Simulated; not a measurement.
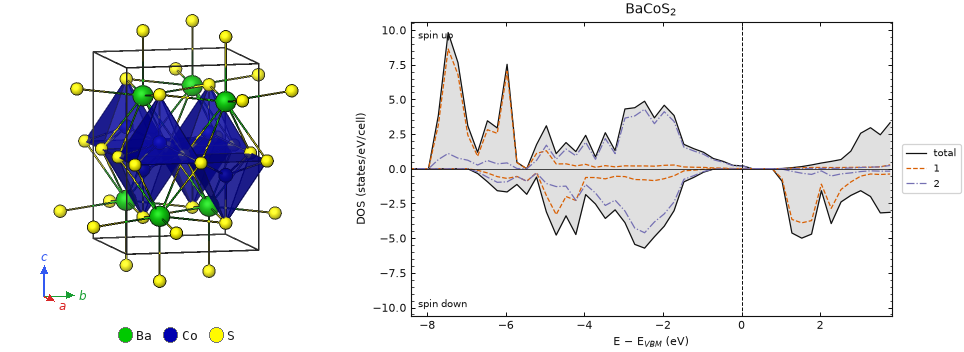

Density of states, beside the structure. Energies are counted from the top of the valence band. The partial curves are projected on Löwdin-orthogonalised atomic shells; they sum to less than the total at higher energies, where shells without a projector contribute. Spin-down states are drawn negative.

The material is BaCoS₂, space group Cmme, 8 atoms in the cell; a = 4.58 Å, b = 4.58 Å, c = 8.96 Å, α = 90.00°, β = 90.00°, γ = 90.45°.

Level of theory: DFT with r2SCAN, PAW plane waves, Ueff = 4.03 eV on Co d, spin-polarised, 5×5×3 k mesh, 500 eV cutoff, Gaussian smearing of 0.14 eV.

Question: Assign each number in the legend. The candidates: Co, S.

Answer: 1 is Co; 2 is S.

Question: Is there a gap at the Fermi level, and how wide?

Answer: There is a gap; over the k points computed it is 0.82 eV.

Gaps of Fe, Co and Ni magnets come out somewhat low on these PAW datasets. This magnetic state lies 3 meV an atom above the lowest one found.

The run behind this (8 atoms in its input) needed 2.8 min of wall time on one thread (processor not recorded). The program was a development build.
